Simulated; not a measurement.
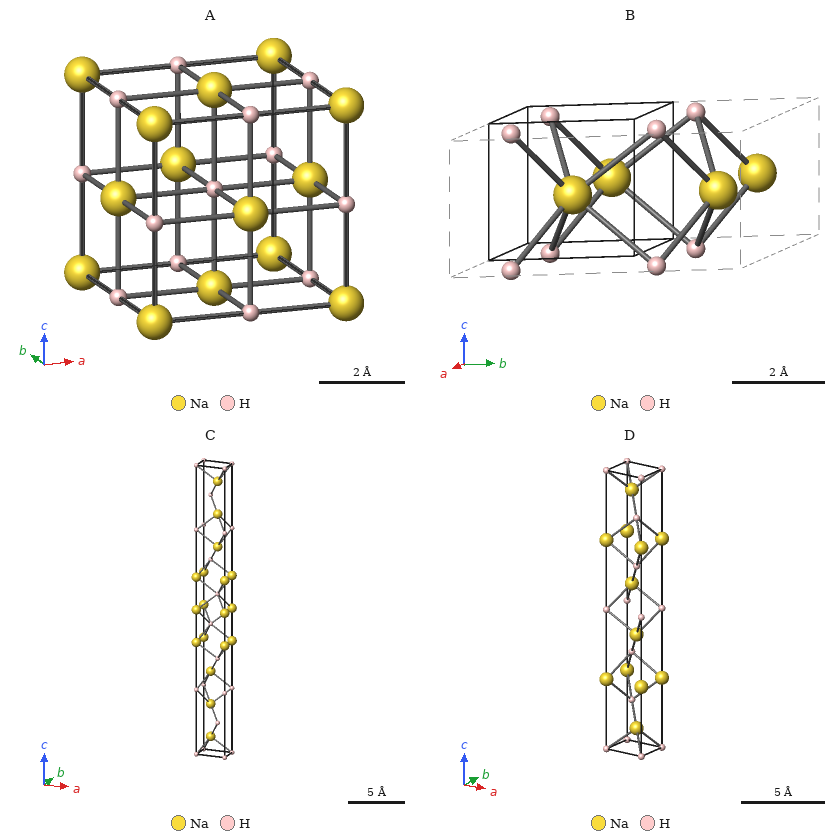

Four structures of NaH, each relaxed to rest (conventional cells in solid outline, small ones repeated, each panel with its own scale). Method: DFT PBE, scalar-relativistic, plane waves, PAW, without spin polarisation.

> Give the type and space group of each panel.

A: rock salt (NaCl type), Fm-3m; B: tungsten carbide (WC) type, P-6m2; C: 18 atoms a cell on a rhombohedral (trigonal R) lattice, R-3m; D: 12 atoms a cell on a primitive hexagonal lattice, P6_3/mmc.

> Which of these is lowest in energy, and how far above it do the others lie?

A, then D (+19 meV/atom), C (+31 meV/atom) and B (+84 meV/atom), energies at zero smearing.

> Collect the results in a table.

| panel | structure | E − E(lowest) (meV/atom) | volume (Å³/atom) | gap (eV) |
| --- | --- | --- | --- | --- |
| A | Fm-3m | 0 | 14.1 | 4.63 |
| D | P6_3/mmc | 19 | 14.2 | 3.37 |
| C | R-3m | 31 | 14.2 | 3.46 |
| B | P-6m2 | 84 | 14.4 | 2.31 |

Some of these may be structure types tried for this composition rather than known phases, and the most stable form need not be among them. Gaps are taken on the k-mesh, the band path or extra points of each run.

Wall time of the runs: PBE single point (32 atoms), 2.5 s on 4 threads of Arm Neoverse V2; PBE cell relaxation (2 runs, 6 to 12 atoms), 37 to 55 s each on one thread of Arm Neoverse V1; PBE elastic-constant run (2 atoms), 1.9 min on one thread of Arm Neoverse V1. Each time covers all that its run computed. The hosts were shared, and the program was a development build.
